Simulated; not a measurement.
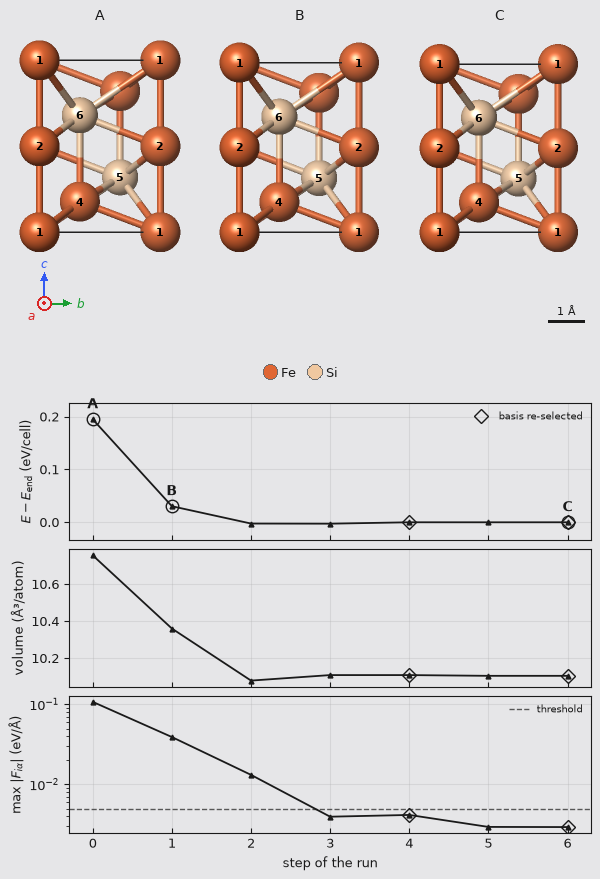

Frames of a relaxation of crystalline Fe₂Si (set up in P-3m1), marked on the history of the run. A ball-and-stick model of the cell of the calculation, seen along the a axis.

Case: relaxed again under DFT LDA, scalar-relativistic, plane waves, PAW.

Method: DFT LDA, scalar-relativistic, plane waves, PAW. Settings: plane-wave cutoff 420 eV; k-point mesh 12 × 12 × 8; occupations gaussian; smearing width 0.1 eV; collinear spin; cell and atoms relaxed; force threshold 0.005 eV/Å; at most 50 steps.

**What happens along the run?**

After 4 accepted moves (6 points after the start) the energy has fallen by 0.195 eV per cell of the calculation. The largest force component goes from 0.11 to 0.0029 eV/Å. Pressure: −15.08 GPa at the start and 0.00 GPa at the end. At 2 points the geometry stayed and the basis and grid were re-selected for the new cell (energy shift of 2.7 meV per cell of the calculation at most each time). The largest moves relative to the cell, 0.005 Å, are those of Fe atoms. Si stays in place. The drawn cell changes as follows: a = b 3.926 → 3.847 Å (−2.0 %), c 4.834 → 4.730 Å (−2.2 %); the volume changes by −6.1 %. Some distances before and after: Fe–Si 2.743 → 2.687 Å, Fe–Si 2.407 → 2.351 Å, Fe–Fe 2.417 → 2.365 Å, Fe–Si 2.429 → 2.380 Å. The space group stays P-3m1 (No. 164). Energy changes below include the shifts from bases selected anew. From step 0 to 1: volume −3.7 %, energy −0.165 eV per cell of the calculation. From step 1 to 6: volume −2.5 %, energy −30.4 meV per cell of the calculation.

```json
{"step": "0", "E − E(0), meV/atom": "0.00", "largest force component, eV/Å": "0.1078", "pressure, GPa": "-15.08", "volume, Å³/atom": "10.756", "note": ""}
{"step": "1", "E − E(0), meV/atom": "-27.43", "largest force component, eV/Å": "0.0391", "pressure, GPa": "-6.50", "volume, Å³/atom": "10.360", "note": ""}
{"step": "2", "E − E(0), meV/atom": "-32.90", "largest force component, eV/Å": "0.0132", "pressure, GPa": "0.80", "volume, Å³/atom": "10.079", "note": ""}
{"step": "3", "E − E(0), meV/atom": "-32.94", "largest force component, eV/Å": "0.0039", "pressure, GPa": "-0.03", "volume, Å³/atom": "10.109", "note": ""}
{"step": "4", "E − E(0), meV/atom": "-32.49", "largest force component, eV/Å": "0.0042", "pressure, GPa": "-0.11", "volume, Å³/atom": "10.109", "note": "same geometry, new basis"}
{"step": "5", "E − E(0), meV/atom": "-32.50", "largest force component, eV/Å": "0.0029", "pressure, GPa": "0.00", "volume, Å³/atom": "10.105", "note": ""}
{"step": "6", "E − E(0), meV/atom": "-32.50", "largest force component, eV/Å": "0.0029", "pressure, GPa": "0.00", "volume, Å³/atom": "10.105", "note": "same geometry, new basis"}
```

Timing: the LDA cell relaxation behind this (6 atoms in its input) took 3.8 min on one thread of Intel Xeon 6975P-C (Granite Rapids). Launch command: `dft run input.yaml --threads 1 --pin off --max-ram 2560MiB --backend cpu --events-out ev --progress --plain --runs-dir out`. The host was shared, and the program was a development build.
